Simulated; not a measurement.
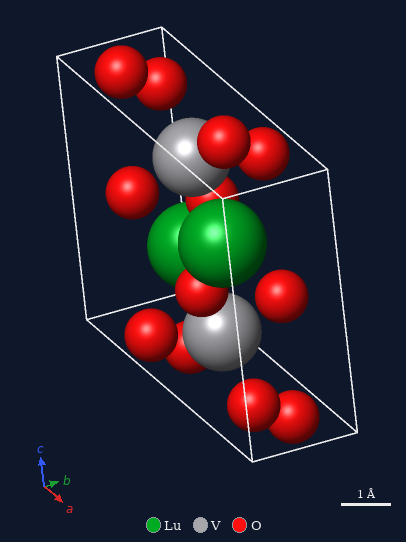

The figure gives a spheres-only picture of the atoms, viewed slightly off an axis. Atoms at the boundary of the simulation cell (the box) are drawn once for each face, edge or corner they touch.

```
CELL_PARAMETERS angstrom
-3.47926 3.47926 3.10368
3.47926 -3.47926 3.10368
3.47926 3.47926 -3.10368
ATOMIC_POSITIONS crystal
Lu 0.87500 0.12500 0.75000
Lu 0.12500 0.87500 0.25000
V 0.62500 0.37500 0.25000
V 0.37500 0.62500 0.75000
O 0.64270 0.20660 0.43610
O 0.20660 0.27050 0.56390
O 0.27050 0.20660 0.06390
O 0.20660 0.64270 0.93610
O 0.35730 0.79340 0.56390
O 0.79340 0.35730 0.06390
O 0.72950 0.79340 0.93610
O 0.79340 0.72950 0.43610
```

Method used: unnamed code, DFT, PAW plane waves, PBE+U. It ran with a cutoff energy of 420 eV, 6×6×6 k-points, Fermi-Dirac smearing of 0.017 eV, U = 2.31 eV and J = 0.78 eV on V d, no spin polarisation. The pressure of the cell is 12 GPa.

List the Bader charges.

Lu +2.23 e; V +2.19 e; O -1.10 e.

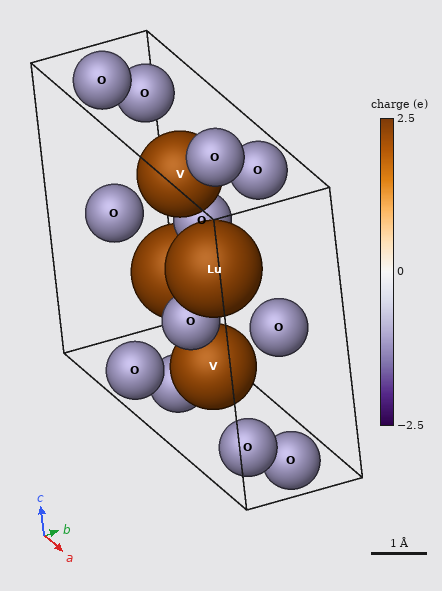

The atoms coloured by those charges.

The model is a measured structure from the Crystallography Open Database, scaled to 96.6 % of the listed volume; its atoms and cell weren't optimised. It went into a calculation with the program.

At this level of theory the cell isn't at rest (compressed, at 12 GPa and force components up to 1.7 eV/Å), so its distances can differ from those at equilibrium, the more so the softer the solid.

Time and hardware: the run behind this (12 atoms in its input) took 2.5 min of wall time on one thread (processor not recorded). The program was a development build.
